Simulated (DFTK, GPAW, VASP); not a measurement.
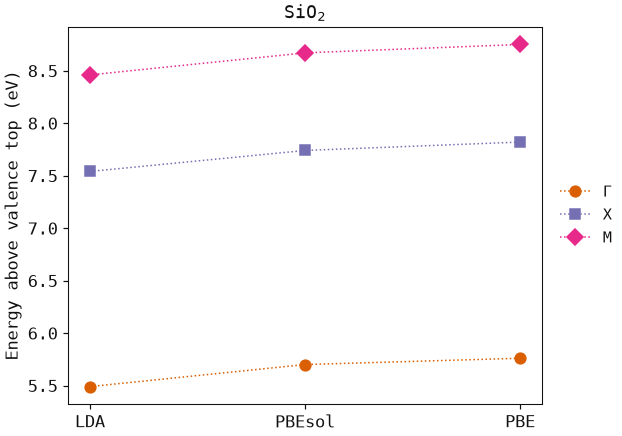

Lowest conduction level at each named k point, counted from the valence-band top at Γ, by several methods on one cell of SiO₂, space group P4_32_12, 12 atoms in the cell; a = 4.976 Å, c = 6.901 Å (tetragonal axes). All runs are without spin-orbit coupling and carry no moments. The cell is at 8 GPa in PBE.

| method | program | Γ (eV) | X (eV) | M (eV) |
| --- | --- | --- | --- | --- |
| LDA | VASP | 5.49 | 7.54 | 8.46 |
| PBEsol | DFTK | 5.70 | 7.74 | 8.67 |
| PBE | GPAW | 5.76 | 7.82 | 8.75 |

Q: Estimate the r2SCAN values. It was run as: r2SCAN, GPAW PAW data sets (gpaw-data 1.2.1), 4×4×3 k mesh, 800 eV cutoff, Fermi-Dirac smearing of 0.05 eV (GPAW).

A: A meta-GGA of this kind opens the gap over the LDA and GGA values shown, the highest of which is 5.76 eV (PBE) at Γ. r2SCAN gives 6.42 eV at Γ, 8.53 eV at X and 9.49 eV at M, which is +0.66 eV from PBE at Γ.

Q: Does r2SCAN shift these levels rigidly from PBE?

A: The shifts are +0.66 eV at Γ, +0.71 eV at X and +0.74 eV at M: a spread of 0.08 eV on a mean of 0.70 eV, so one shift describes them well.

Q: How do the methods rank at Γ?

A: From low to high: LDA 5.49, PBEsol 5.70, PBE 5.76, r2SCAN 6.42 eV. Too close to rank are PBEsol against PBE (different programs, potentials and cutoffs).

Settings. LDA: VASP PAW LDA potentials, release 64 (Si, O), 6×6×4 k mesh, 520 eV cutoff, Gaussian smearing of 0.02 eV (VASP 6.6.1). PBEsol: dojo.nc.sr.pbesol.v0_4_1.standard.upf (PBEsol), 6×6×4 k mesh, 1143 eV cutoff, Fermi-Dirac smearing of 0.05 eV (DFTK). PBE: GPAW PAW data sets (gpaw-data 1.2.1), 6×6×4 k mesh, 800 eV cutoff, Fermi-Dirac smearing of 0.05 eV (GPAW 26.7.0).

The runs come from different programs and meshes, which adds differences of its own. LDA, GGA and most meta-GGA functionals understate gaps. The usual form of SiO2 is α-quartz. r2SCAN: the PAW data sets were made with another functional.

Wall times with 12 atoms in the input: PBE single point in GPAW, 3.2 min on one thread; r2SCAN band structure in GPAW, 32 min on one thread. Each time covers all that its run computed. The hosts were shared with other jobs.
